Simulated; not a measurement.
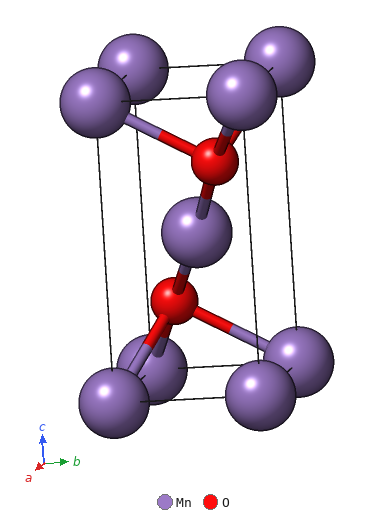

Shown here is a ball-and-stick view of the crystal, taken slightly off an axis. The lines enclose the unit cell; boundary atoms appear with their images. Cell: a = 3.21 Å, b = 3.21 Å, c = 5.46 Å, α = 72.92°, β = 72.92°, γ = 60.00°.

Starting structure: a structure as deposited in the Crystallography Open Database. The cell was then strained or its atoms displaced on purpose. The program was used for an electronic-structure calculation on it.

Question: What can be read from this drawing?

Answer: The compound is MnO. Strictly the space group is Cm (No. 8, within 0.01 Å). It is a distorted form of a face-centred cubic structure, space group Fm-3m (No. 225) within 0.25 Å: rock salt (NaCl type). The cell comprises 2 formula units: 2 Mn, 2 O. Mn bonds to six O in an octahedral arrangement at about 2.2 to 2.3 Å. O is linked to six Mn in a distorted octahedral arrangement at about 2.2 to 2.3 Å. The bonds build a three-dimensional framework.

Theory: DFT PBE+U, scalar-relativistic, plane waves, PAW. Numerical settings: a 420 eV plane-wave basis, k-points about 0.20 Å⁻¹ apart, Gaussian smearing of 0.05 eV, U_eff = 3.90 eV on Mn d, collinear spins.

Question: Which atoms carry magnetic moments in this run, and how do they order?

Answer: The state reached is antiferromagnetic. Sizes: Mn 4.2 to 4.3 μB; net moment 0.0 μB in the run's cell of 4 atoms.

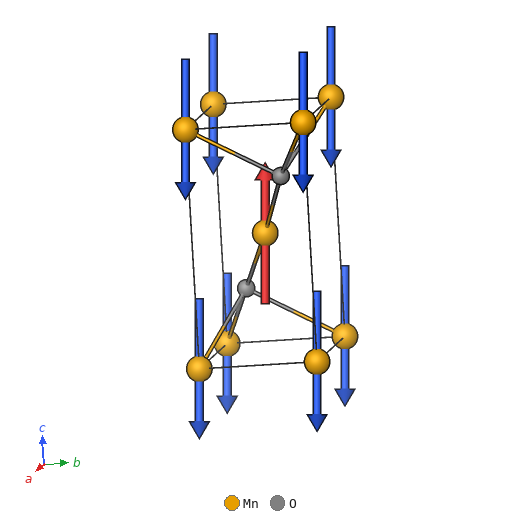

Site moments above 0.25 μB as arrows, small induced ones on non-metal atoms left out (red along the largest or up, blue against, purple across). The run's cell of 4 atoms is drawn in a reduced setting, so axes and origin can differ from the first picture.

Question: What is the electronic character?

Answer: A semiconductor at this level, with a gap of 1.39 eV on the k-mesh.

Question: Do the forces and the stress vanish for this geometry?

Answer: No. The largest force is 0.41 eV/Å, on O. The pressure is 0.2 GPa. The stress isn't hydrostatic: its largest component is 0.6 GPa in size.

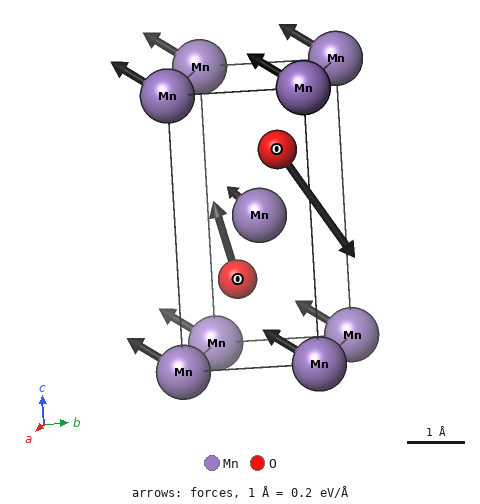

The forces as arrows. The run's cell of 4 atoms is drawn in a reduced setting, so axes and origin can differ from the first picture.

Cost: a run of the PBE+U single point behind this (4 atoms in its input) took 20 s of wall time on 4 threads of Arm Neoverse V2, with a peak memory of 1 GiB. Command: `dft run input.yaml --threads 4 --pin off --max-ram 7168MiB --backend cpu --events-out ev --progress --plain --runs-dir out`. The host was shared, and the program was a development build.
